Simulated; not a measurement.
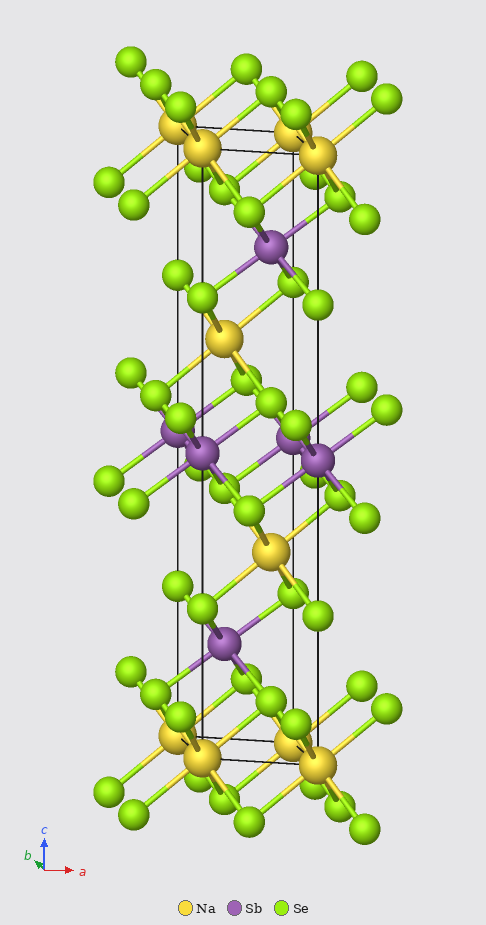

View slightly off an axis, drawn as a ball-and-stick model. The frame is the conventional unit cell; atoms at its boundary are shown with their periodic copies. Some atoms of the next cells are drawn as well.

Contacts drawn as bonds: Na–Se up to 3.72 Å, Sb–Se up to 3.37 Å (cut-off distances).

The composition is NaSbSe2.

To which structure type does it belong?

Α-NaFeO₂ type.

What is the coordination of Na?

Each Na has six Se in an octahedral arrangement.

Describe the bonded network.

With all bonds counted the structure is a three-dimensional framework. Leaving out the bonds to Na, what remains is SbSe2 layers parallel to (001).

The cell started as a structure listed in the Materials Project. Earlier steps of the study may have refined or changed the cell and positions. It was the input of a calculation with the program.

Time and hardware: the LDA single point behind this (4 atoms in its input) took 4.9 s of wall time on one thread (processor not recorded). The program was a development build.
